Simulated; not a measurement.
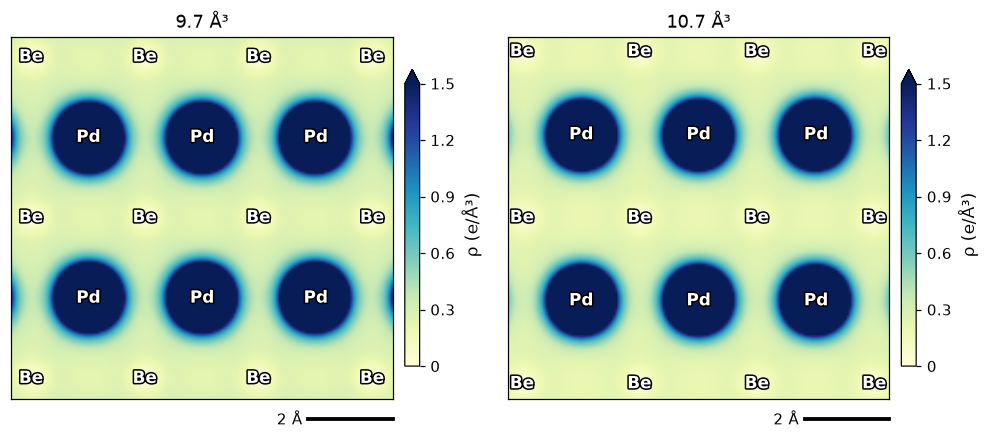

BePd. The valence pseudo-density of cells scaled evenly to different volumes (given per atom above each panel), on the (101̄) plane of each (indices in the axes of the cell below), at one length scale and on one colour scale.

All numbers below come from an electronic-structure code, DFT LDA, scalar-relativistic, plane waves, PAW.

Core electrons are frozen (PAW), and the valence fields are smoothed inside the atomic spheres.

The largest cell:

```
Be Pd
1.0
     2.77353    0.00000    0.00000
     0.00000    2.77353    0.00000
     0.00000    0.00000    2.77353
Be Pd
1 1
Direct
  0.00000 0.00000 0.00000
  0.50000 0.50000 0.50000
```

| volume (Å³/atom) | Be–Pd contact in the plane (Å) | ρ at its midpoint (e/Å³) | pressure (GPa) | 
| --- | --- | --- | --- |
| 9.68 | 2.325 | 0.458 | 25.0 | 
| 10.45 | 2.386 | ? | ? | 
| 10.67 | 2.402 | 0.394 | 0.0 | 

Q: What values belong in the row with question marks?

A: Over the known rows ln ρ falls by 1.95 per Å of Be–Pd distance (the line through the two), which gives 0.407 e/Å³ at 2.386 Å; the calculation gives 0.407 e/Å³. For the pressure, a straight line in volume between the neighbouring rows gives 5.6 GPa; the calculation gives 4.3, lower because pressure rises ever faster on compression.

Wall time of the runs with 2 atoms in the input: LDA single point, 2.2 s; LDA cell relaxation (2 runs), 7.3 to 12 s each. They ran on one thread of Arm Neoverse V2. The times give a sense of scale, and aren't a controlled comparison. The hosts were shared, so the times are rough. The program was a development build.
